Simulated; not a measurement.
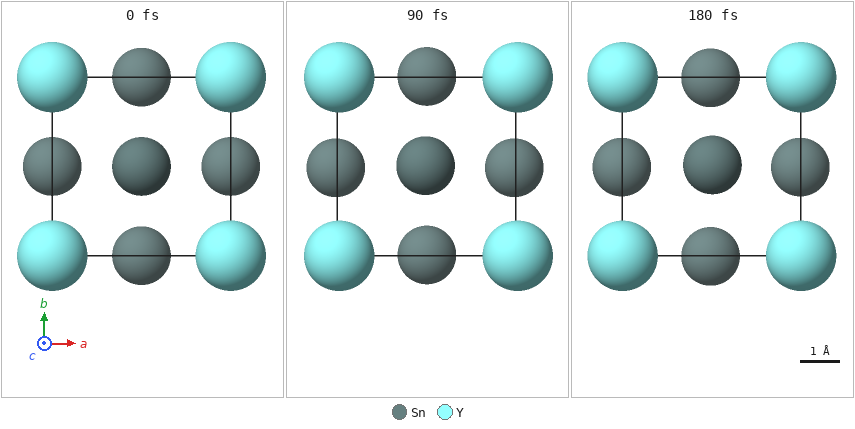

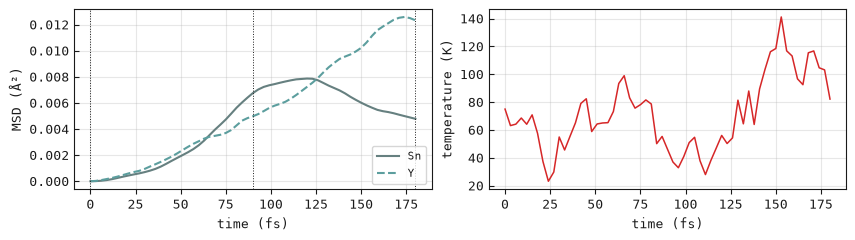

A Born-Oppenheimer molecular dynamics run of a 4-atom cell of YSn3 (set up in Pm-3m), 180 fs long. Frames and the history of the run. A spheres-only model of the simulation cell, seen along the c axis.

Computed with DFT, PAW plane waves, PBE. Set-up: plane-wave cutoff 420 eV; k-point mesh 3 × 3 × 3; Fermi-Dirac smearing 0.05 eV; Langevin thermostat (NVT); set temperature 100 K; time step 3 fs.

> What do the frames and curves show?

Over the second half the temperature averages 77 K (spread ±32 K). The potential energy in the second half lies on average 10.2 meV per atom above the first frame. Root-mean-square distances from the starting positions over the second half, with the common drift of all atoms taken out: Y 0.09 Å, Sn 0.08 Å. The run lasts only 180 fs, too short to tell vibration from diffusion.

Limits of the set-up: the k-point mesh is coarse for a cell with partly filled bands.

The run took roughly 5 core-minutes on a shared host.
